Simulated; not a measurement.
System: Zr$_{7}$BO$_{16}$ (cell charge −1, with a compensating background) (cell with a defect).

The calculation's input:

```
crystal:
  lattice:
    - [-0.8477618041, 5.2023, 5.2551587544]
    - [4.3009381959, 0.0, 5.2551587544]
    - [5.1487, 5.2023, 0.0]
  atoms:
    - { symbol: B, position: [0.98625, 0.22275, 0.05345] }
    - { symbol: Zr, position: [0.48625, 0.72275, 0.55345] }
    - { symbol: Zr, position: [0.05345, 0.23755, 0.48625] }
    - { symbol: Zr, position: [0.55345, 0.73755, 0.98625] }
    - { symbol: Zr, position: [0.51375, 0.27725, 0.44655] }
    - { symbol: Zr, position: [0.01375, 0.77725, 0.94655] }
    - { symbol: Zr, position: [0.44655, 0.26245, 0.01375] }
    - { symbol: Zr, position: [0.94655, 0.76245, 0.51375] }
    - { symbol: O, position: [0.39305, 0.08615, 0.36285] }
    - { symbol: O, position: [0.89305, 0.58615, 0.86285] }
    - { symbol: O, position: [0.86285, 0.15795, 0.39305] }
    - { symbol: O, position: [0.36285, 0.65795, 0.89305] }
    - { symbol: O, position: [0.10695, 0.41385, 0.13715] }
    - { symbol: O, position: [0.60695, 0.91385, 0.63715] }
    - { symbol: O, position: [0.63715, 0.34205, 0.10695] }
    - { symbol: O, position: [0.13715, 0.84205, 0.60695] }
    - { symbol: O, position: [0.3042, 0.0421, 0.0273] }
    - { symbol: O, position: [0.8042, 0.5421, 0.5273] }
    - { symbol: O, position: [0.0273, 0.1264, 0.8042] }
    - { symbol: O, position: [0.5273, 0.6264, 0.3042] }
    - { symbol: O, position: [0.1958, 0.4579, 0.4727] }
    - { symbol: O, position: [0.6958, 0.9579, 0.9727] }
    - { symbol: O, position: [0.4727, 0.3736, 0.6958] }
    - { symbol: O, position: [0.9727, 0.8736, 0.1958] }
total_charge: -1
kpoints:
  mp_grid: { grid: [3, 3, 3] }
scf:
  occupations: { method: fermi_dirac, width: 0.01 }
hamiltonian:
  xc: pbe
  pseudopotentials: { kind: paw }
output:
  forces: true
  stress: true
  populations: true
  efg:
    quadrupole_moments_barn: { B: 0.04059, Zr: -0.176, O: -0.02558 }
    contact_densities: true
  write_density: true
  write_potential: true
  elf: true
  volumetric_format: npy
relax:
  f_tol: 0.03
  max_steps: 40
```

Run with:

```sh
dft run input.yaml --threads 1 --pin off --max-ram 3072MiB --backend cpu --events-out ev --progress --plain --runs-dir out
```

The fields are those of the relaxed geometry.

Computed with DFT, PBE, plane-wave PAW, default files, scalar-relativistic.

> Predict the valence pseudo-density and electron localisation function between the atoms.

B–O (1.37 Å): ρ is about 2.1 e/Å³ halfway; the ELF peaks at about 0.85 between the atoms; a polar covalent bond.
Zr–O (2.09 Å): ρ at the midpoint is about 0.68 e/Å³; the ELF peaks at about 0.85 in the valence shell of O, 0.6 Å from its nucleus, and drops to about 0.20 between the two atoms: no shared electron pair shows on this line.
Zr–O (2.22 Å): the density is about 0.5 e/Å³ at the midpoint; the ELF peaks at about 0.85 in the valence shell of O, 0.6 Å from its nucleus, and drops to about 0.15 between the two atoms: no localised pair shows between them.

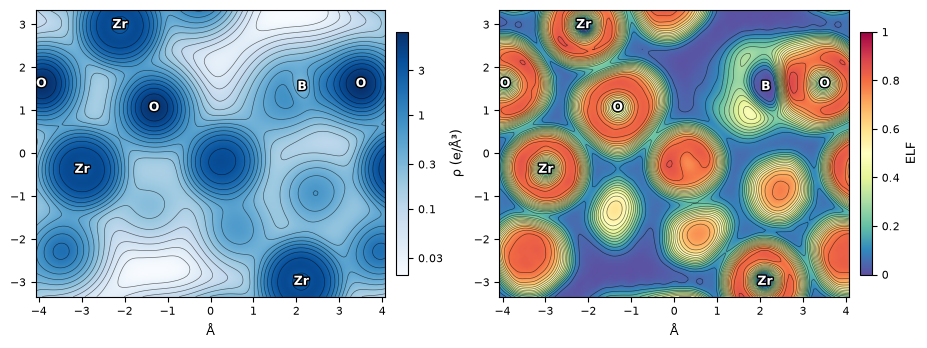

Computed valence pseudo-density and electron localisation function on the (001) plane of the calculation cell, in this order. Atoms just off the plane (Zr, 0.5 Å away and O, 0.6 Å away) can leave unmarked features too.

The density is the valence pseudo-density of a PAW calculation; it isn't the true density close to the nuclei.

The run behind this (24 atoms in its input) took 22 min of wall time on one thread of Arm Neoverse N1. The host was shared, so the time is rough. The program was a development build.
